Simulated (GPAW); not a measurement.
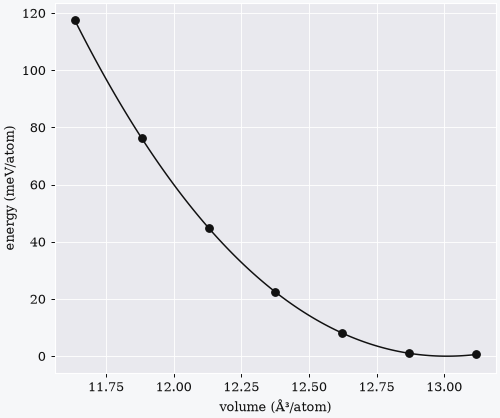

The figure shows the energy against volume for TaCuN₂, space group R-3m (No. 166).

Cell as given: a = 6.088 Å, b = 6.088 Å, c = 6.088 Å, α = 29.85°, β = 29.85°, γ = 29.85°; 4 atoms.

Method: PAW DFT in plane waves, on a grid or in atomic orbitals, no spin polarisation; energies at scaled volumes of the given cell, shape and fractions fixed, counted from the fit's minimum, third-order Birch-Murnaghan fit (GPAW 26.7.0). Level: LDA.

k mesh 7×7×7; occupations Fermi–Dirac; smearing width 0.05 eV; potentials GPAW PAW data sets (gpaw data 1.2.1); wave cutoff 800 eV; program settings basis pw.

Tabulate the plotted points.

| volume (Å³/atom) | energy (meV/atom) |
| --- | --- |
| 11.63 | 118 |
| 11.88 | 76 |
| 12.13 | 45 |
| 12.38 | 22 |
| 12.62 | 8 |
| 12.87 | 1 |
| 13.12 | 1 |

Limits of the calculation: the atomic fractions, and in a volume scan the shape, are frozen while scaling, which makes layered, chain and framework solids too stiff.

Cost: the LDA equation of state behind this (4 atoms in its input) took 6.3 min of wall time on 4 MPI ranks of Arm Neoverse V2. The host was shared with other jobs.
